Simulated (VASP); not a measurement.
NbRh: space group P4/mmm (No. 123), a = 2.842 Å, b = 2.842 Å, c = 3.774 Å, α = 90.00°, β = 90.00°, γ = 90.00°. Origin: coordinates from a relaxation with VASP Kohn-Sham DFT of a periodic cell, LDA, spin-orbit coupling, VASP PAW LDA potentials, materialsproject (VASP 6.6.1). Forms under 0.4 % of the area are left out.

Which faces does the BFDH rule predict for this crystal?

Answer. The forms computed, by share of the surface:

```csv
form,faces,d (Å),share of area (%)
{100},4,2.842,60.1
{001},2,3.774,39.9
```

Widths along a, b and c stand as 1.00 : 1.00 : 0.75.

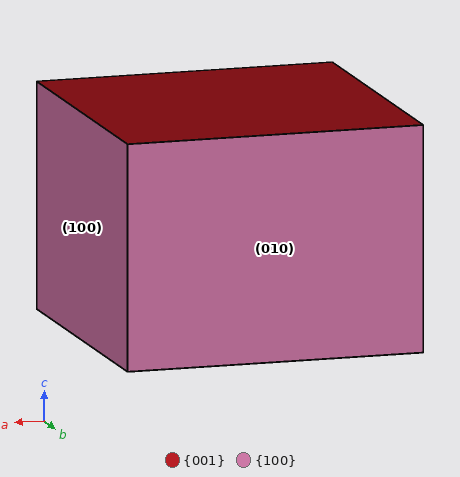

The computed shape, faces indexed. The rule is geometric and ignores bonding and growth conditions.

Timing: the LDA cell relaxation with spin-orbit coupling behind this (2 atoms in its input) took 2.7 min of wall time on one MPI rank of Intel Xeon Platinum 8488C (Sapphire Rapids). The host was shared with other jobs.
